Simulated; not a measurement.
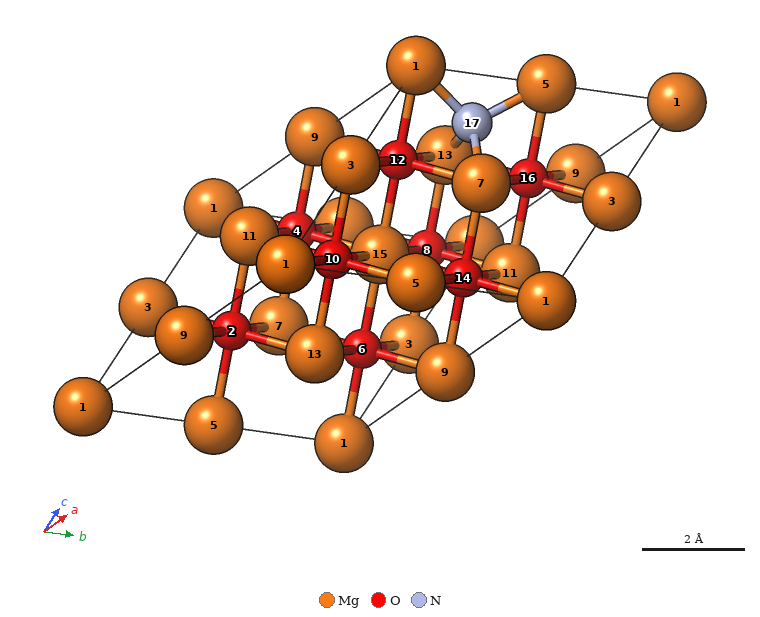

Figure 1. The starting structure (ball-and-stick view of the cell of the calculation, seen at an oblique angle; atoms are numbered from 1 in the order of the input). An atom can appear more than once, as a periodic image.

## Nudged elastic band of Mg₈NO₈

The run: nudged elastic band of Mg₈NO₈ (defect cell, 17 atoms in the cell). Method and program: DFT PBE, scalar-relativistic, plane waves, PAW, PAW set soft_1, spin-polarised.

The structure derives from an entry of the Crystallography Open Database. The run did not end well. One setting was made poor on purpose. It belongs to a series of runs on one base structure; here: an input spoilt on purpose. Figures and captions count atoms from 1; the log counts them from 0 in places.

## The input
```yaml
crystal:
  lattice:
    - [0.0, 3.822, 3.822]
    - [3.822, 0.0, 3.822]
    - [3.822, 3.822, 0.0]
  atoms:
    - { symbol: Mg, position: [0.0, 0.0, 0.0] }
    - { symbol: O, position: [0.25, 0.25, 0.25] }
    - { symbol: Mg, position: [0.0, 0.0, 0.5] }
    - { symbol: O, position: [0.25, 0.25, 0.75], spin: 0.27 }
    - { symbol: Mg, position: [0.0, 0.5, 0.0] }
    - { symbol: O, position: [0.25, 0.75, 0.25] }
    - { symbol: Mg, position: [0.0, 0.5, 0.5] }
    - { symbol: O, position: [0.25, 0.75, 0.75] }
    - { symbol: Mg, position: [0.5, 0.0, 0.0] }
    - { symbol: O, position: [0.75, 0.25, 0.25], spin: 0.27 }
    - { symbol: Mg, position: [0.5, 0.0, 0.5] }
    - { symbol: O, position: [0.75, 0.25, 0.75], spin: 0.27 }
    - { symbol: Mg, position: [0.5, 0.5, 0.0] }
    - { symbol: O, position: [0.75, 0.75, 0.25] }
    - { symbol: Mg, position: [0.5, 0.5, 0.5] }
    - { symbol: O, position: [0.75, 0.75, 0.75], spin: 0.27 }
    - { symbol: "N", position: [0.8753571, 0.3765374, 0.8706791], spin: 1.33 }
magnetization:
  spin_polarized: true
basis:
  ecutwfc: 420.0
kpoints:
  mp_grid: { grid: [2, 2, 2] }
hamiltonian:
  xc: pbe
  pseudopotentials: { kind: paw, paw: { folder: soft_1 } }
scf:
  occupations: { method: fermi_dirac, width: 0.02 }
  lower_state_search: "off"
  max_iter: 3
neb:
  images: 3
  f_tol: 0.05
  max_iterations: 8
  order_check: false
  final_atoms:
    - { symbol: Mg, position: [0.0, 0.0, 0.0] }
    - { symbol: O, position: [0.25, 0.25, 0.25] }
    - { symbol: Mg, position: [0.0, 0.0, 0.5] }
    - { symbol: O, position: [0.25, 0.25, 0.75] }
    - { symbol: Mg, position: [0.0, 0.5, 0.0] }
    - { symbol: O, position: [0.25, 0.75, 0.25] }
    - { symbol: Mg, position: [0.0, 0.5, 0.5] }
    - { symbol: O, position: [0.25, 0.75, 0.75] }
    - { symbol: Mg, position: [0.5, 0.0, 0.0] }
    - { symbol: O, position: [0.75, 0.25, 0.25] }
    - { symbol: Mg, position: [0.5, 0.0, 0.5] }
    - { symbol: O, position: [0.75, 0.25, 0.75] }
    - { symbol: Mg, position: [0.5, 0.5, 0.0] }
    - { symbol: O, position: [0.75, 0.75, 0.25] }
    - { symbol: Mg, position: [0.5, 0.5, 0.5] }
    - { symbol: O, position: [0.75, 0.75, 0.75] }
    - { symbol: "N", position: [1.1246316746, 0.6288294792, 0.63581036] }
```

Run on 2 threads of AMD EPYC (Zen 3), 32 GiB of memory available, shared host.

Run as:
```bash
dft run input.yaml --threads 2 --pin off --max-ram 5120MiB --backend cpu --events-out ev --progress --plain --runs-dir out
```

## What the program printed
```
Warning: neb: disabling space-group detection — the band's intermediate images generally break the endpoint symmetry, so no spatial operation reduces the k-mesh or symmetrises the density, except that a semilocal band can use its path's symmetry ahead of convergence; time reversal is kept, so that k and −k are solved as one point where they differ and the mesh holds both, and exact exchange and, on two spinor components, a DFT+U term hold to it where the run has them: on two components no moment then forms, and a state that bears one, which a typed moment (crystal.atoms[].spin; refused beside efield: under a hybrid functional) reaches, can lie lower, under hf by electronvolts; crystal.symmetry.detect: false (a key that needs symmetry detection or time reversal refuses this as the deck is read) with time_reversal: false beside it drops time reversal too
Engine: dft, x86_64-unknown-linux-gnu
Pseudopotentials: kind: paw
Pseudopotential: Mg, paw, valence charge 10, recommended cutoff 420 eV (normal), [file]
Pseudopotential: O, paw, valence charge 6, recommended cutoff 420 eV (normal), [file]
Pseudopotential: N, paw, valence charge 5, recommended cutoff 420 eV (normal), [file]
Functional definition: PBE
  parameter kappa = 0.804
  parameter beta = 0.06672455060314922
  exchange = pbe_x(kappa = kappa, mu = beta*pi^2/3)
  correlation = pbe_c(beta = beta)
parallel-image band execution: 2 concurrent image workers
NEB image 0
Crystal: 17 atoms, lattice volume = 111.661 Å³
Basis set: ecut = 420 eV, 2133 PW (Γ), exchange–correlation on 80×80×80 points (8 copies of the dense FFT grid, shifted against one another)
Bands: 85, of which v1, the nominal top of the filled ones, is band 67 counted from 1 (66 counted from 0)
Symmetry: 1 space group operations
k-points: 8
Non-local potential: Mg, projectors of the file, l = 0: 3, l = 1: 2, l = 2: 1
Non-local potential: O, projectors of the file, l = 0: 2, l = 1: 2, l = 2: 1
Non-local potential: N, projectors of the file, l = 0: 2, l = 1: 2, l = 2: 1
PAW form: soft (Blöchl's): semilocal exchange-correlation on the pseudo side does not see the compensation charge
PAW one-centre angular grid: Mg, 110 points (default); XC on 64 Gauss nodes
PAW one-centre angular grid: O, 110 points (default); XC on 64 Gauss nodes
PAW one-centre angular grid: N, 110 points (default); XC on 64 Gauss nodes
Initial density: superposition of atomic densities (chi_scale 0.1, normalization cell, long waves kept (reshape's long-wave potential 0.02 eV rms))
Starting moments: Σ|m| = 2.41 μB on 5 of 17 sites
Initial wavefunctions: pseudopotential atomic-orbital guess
Functional: x = pbe(κ = 0.804, μ = 0.2195149727645171), c = pbe(β = 0.06672455060314922)
SCF iter   1: F=—  HF=-20305.961159 eV  |F-HF|=—  |Δ(HF+E_count)|=         —  Δρ=6.31e-2 (↑6.31e-2 ↓5.38e-2)  dr2=1.05e1  dr2_m=2.43e-1  M=2.249 μB ∫|m|=2.278 μB  β_m=1.00  ethr=3.10e-3  ⟨swp⟩=1.0  Hψ=7200  notcnv=0
preconditioner: auto → Resta (q_TF=auto, 2.809 Å⁻¹)  ε∞=3.4  [insulator: Δε(μ)=0.111 eV  Ē_g=18.956 eV  σ=0.020 eV  W_gap=0.88  n_scr=50 (ndim 8)  ℏωp=29.2 eV  f_vac=0.000  D(μ)=0.88/eV (n_scr^D=0)  ε∞_Penn≈3.4]
spin=Collinear: Resta preconditioning applied to the charge; magnetization (m = ρ↑ − ρ↓) channel mixes plain (no charge-response kernel on spin).
SCF iter   2: F=—  HF=-20304.243293 eV  |F-HF|=—  |Δ(HF+E_count)|=    1.72e0  Δρ=3.92e-2 (↑3.92e-2 ↓3.11e-2)  dr2=3.61e0  dr2_m=7.53e-2  M=2.250 μB ∫|m|=2.291 μB  β_m=0.30  ethr=3.10e-3  ⟨swp⟩=1.0  Hψ=3210  notcnv=0
SCF iter   3: F=—  HF=-20303.872566 eV  |F-HF|=—  |Δ(HF+E_count)|=   3.71e-1  Δρ=1.53e-2 (↑1.38e-2 ↓1.53e-2)  dr2=4.22e-1  dr2_m=5.94e-2  M=2.250 μB ∫|m|=2.293 μB  β_m=0.30  ethr=2.71e-3  ⟨swp⟩=1.0  Hψ=4085  notcnv=0
Error: did not converge after 3 iterations: dr2 = 4.22e-1 (threshold 1.00e-7), under the density mixer `msr1`, which `scf.mixing.algorithm: auto` chose by the deck's other keys (type `scf.mixing.algorithm: msr1` to keep it); raise `scf.max_iter`, which need not help a stalled SCF, or adjust the mixing (`scf.mixing`) or, under a smearing, its width (`scf.occupations.width`, in either direction: another width is another result); this run sums exchange and correlation on more points than the dense box has (`basis.xc_grid`), where a deck that converges on the dense box may not converge: try another level (where the key is left out runs that use forces, runs that use the stress, dielectric runs by a finite field, finite-displacement phonons, runs of phonons.displacement_patterns under a GGA or a meta-GGA, phonons by method: dfpt, dielectric runs by the response, runs on support functions, runs on PAW files under a meta-GGA or a hybrid on one, runs at kind: all_electron or under a hybrid on a GGA, runs under a text's formulas of a gradient, and runs on PAW files that evaluate rPW86 or Becke's exchange or LYP's correlation can take a finer level, which can go by the root key accuracy; a number is taken as typed), or, where it is served, `1`, the dense box, on which forces and the stress change with where the atoms sit on the grid; a lower level also moves a field's Born charges, by the response (dielectric, § Limitations, in the input reference) or by a finite field; under a meta-GGA, try another mixer (`scf.mixing.algorithm: anderson` or `broyden`); mind that the stability of the state on which such a run converges can go unchecked at the default of `scf.lower_state_search`; see `basis.xc_grid`, Limitations — the other mixer that `auto` picks from is left to try (`scf.mixing.algorithm: broyden`); it can need more iterations, either can converge an SCF that the other leaves open, and the two can end on different states; the input reference at `scf.mixing.algorithm` says more, and from which start to try it
```

## What the run reported

- outcome: not converged
- wall time: 3.9 s (CPU time 7.2 s)
- peak memory: 0.49 GiB

## Diagnosis

The run did not converge: “did not converge after 3 iterations: dr2 = 4.22e-1 (threshold 1.00e-7), under the density mixer `msr1`, which `scf.mixing.algorithm: auto` chose by the deck's other keys (type `scf.mixing.algorithm: msr1` to keep it) …” Its last values aren't those of a finished run. A deliberately poor setting: bad input.
